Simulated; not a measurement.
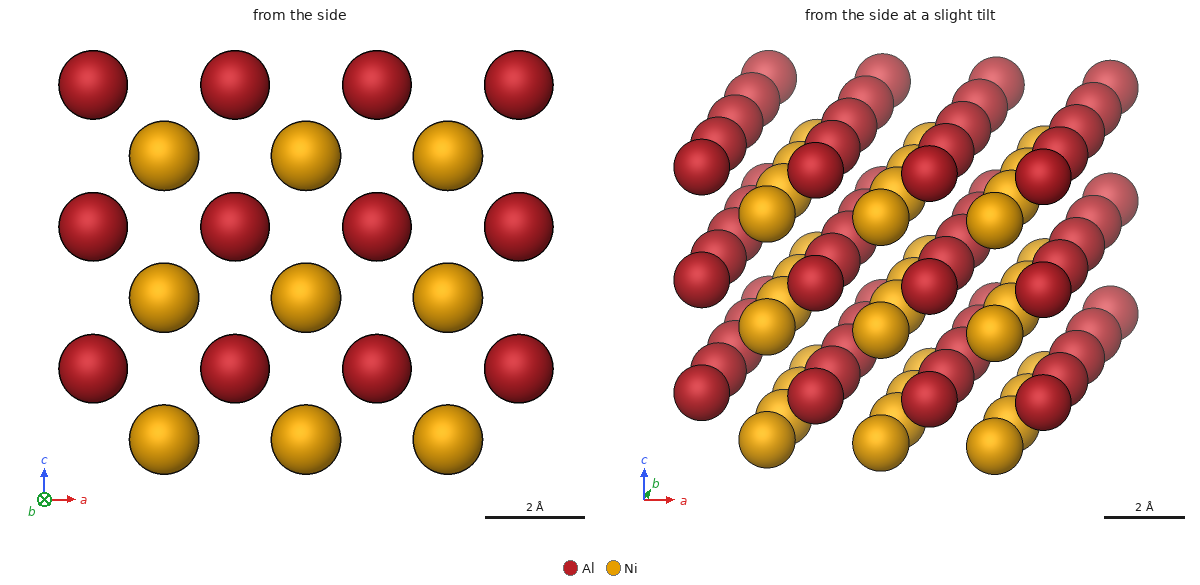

A spheres-only picture of a periodic slab, seen from the side and from the side at a slight tilt. The surface normal points up in side views; the vacuum is left out. 3×4 cells are drawn in the plane, with atoms at the edges repeated.

The cell holds 3 Al, 3 Ni.

Give the termination of both faces.

Answer. The top face ends in Al, the bottom face in Ni. The faces differ, so the slab can carry a dipole.

Estimate the thickness.

Answer. About 7 Å from the lowest to the highest atom.

What layers make up the slab, from top to bottom?

Answer. Six planes: Al / Ni / Al / Ni / Al / Ni.

The structure comes from a structure as deposited in the Crystallography Open Database. The crystal was then opened or pressed together across a cut. It was the input of a calculation with the program.

At this level of theory the run's own cell isn't at rest (forces up to 1.0 eV/Å), so its distances can differ from those at equilibrium, the more so the softer the solid.

Time and hardware: a run of the PBE single point behind this (6 atoms in its input) took 44 s of wall time on 2 threads of Arm Neoverse V2, with a peak memory of 0.92 GiB. The host was shared, and the program was a development build.
